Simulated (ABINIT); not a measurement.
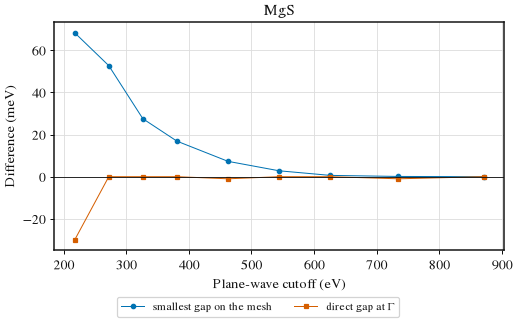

Gaps of rocksalt MgS, space group Fm-3m, 2 atoms in the primitive cell (cubic a = 5.203 Å) as the plane-wave cutoff is raised, all else fixed. The plot shows differences from the last run. Method: PBE, JTH PAW PBE v2.0, no spin polarisation, no spin-orbit coupling, 9×9×9 k mesh, Gaussian smearing of 0.05 eV (ABINIT).

Which plane-wave cutoff is enough for 10 meV?

Answer. The smallest gap on the mesh starts +68 meV from the last run and stays within 10 meV of it from 462.6 eV on. The direct gap at Γ starts −30 meV from the last run and stays within 10 meV of it from 272.1 eV on.

```csv
plane-wave cutoff,smallest gap on the mesh (eV),direct gap at Γ (eV)
217.7 eV,2.978,3.676
272.1 eV,2.962,3.706
326.5 eV,2.937,3.706
381 eV,2.926,3.706
462.6 eV,2.916,3.705
544.2 eV,2.912,3.706
625.9 eV,2.910,3.706
734.7 eV,2.909,3.705
870.8 eV,2.909,3.706
```

LDA, GGA and most meta-GGA functionals understate gaps.

Cost: 9 timed runs behind this (PBE single point; inputs of 2 atoms) needed 5.2 to 25 s of wall time each (median 11 s), on one thread of Arm Neoverse V2. Launch command: `abinit run.abi > log 2>&1`. The hosts were shared, so the times are rough.
